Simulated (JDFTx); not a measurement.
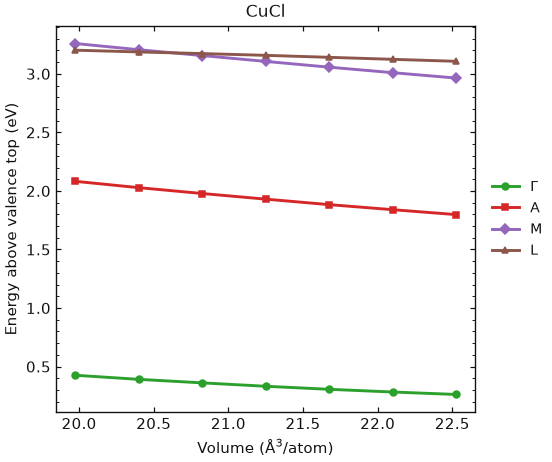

Lowest conduction level at each named k point, counted from the valence-band top at Γ.

System: wurtzite CuCl, space group P6_3mc (No. 186), 4 atoms in the cell. The cell is scaled at fixed shape and fractional positions. At 21.25 Å³/atom, a = 3.910 Å, c = 6.420 Å (hexagonal axes). Method: PBEsol, PseudoDojo-SR-PBEsol-0.4.1-standard with smoothed tails, no spin polarisation, no spin-orbit coupling, 8×8×4 k mesh, 1252 eV cutoff (JDFTx 1.7.0 (patched build)).

How does each level move from 19.98 Å³/atom to 22.53 Å³/atom?

Answer. Γ falls by 0.17 eV, A falls by 0.28 eV, M falls by 0.30 eV and L falls by 0.09 eV.

Which of these conduction levels is lowest, and does that change?

Answer. The lowest is the one at Γ, over the whole range, so among these points the gap stays direct.

What are the deformation potentials dE/d ln V?

Answer. Straight lines against ln V have slopes of −1.4 eV at Γ, −2.4 eV at A, −2.5 eV at M and −0.8 eV at L.

The values:
| volume | Γ (eV) | A (eV) | M (eV) | L (eV) | pressure (GPa) |
| --- | --- | --- | --- | --- | --- |
| 19.98 Å³/atom | 0.43 | 2.08 | 3.26 | 3.20 | −3.8 |
| 20.40 Å³/atom | 0.39 | 2.03 | 3.21 | 3.19 | −4.6 |
| 20.83 Å³/atom | 0.36 | 1.98 | 3.16 | 3.17 | −5.3 |
| 21.25 Å³/atom | 0.33 | 1.93 | 3.11 | 3.16 | −5.9 |
| 21.68 Å³/atom | 0.31 | 1.88 | 3.06 | 3.14 | −6.5 |
| 22.10 Å³/atom | 0.28 | 1.84 | 3.01 | 3.12 | −6.9 |
| 22.53 Å³/atom | 0.26 | 1.80 | 2.96 | 3.11 | −7.3 |

LDA, GGA and most meta-GGA functionals understate gaps. The usual form of CuCl is zincblende.

Run times: 7 timed runs behind this (PBEsol equation of state; inputs of 4 atoms) needed 2.6 to 3.1 min of wall time each (median 2.8 min), on one thread of AMD EPYC 9R45 (Zen 5). Launch command: `jdftx -c 1 -i CuCl.in -o CuCl.out`. The hosts were shared with other jobs, which can slow a run.
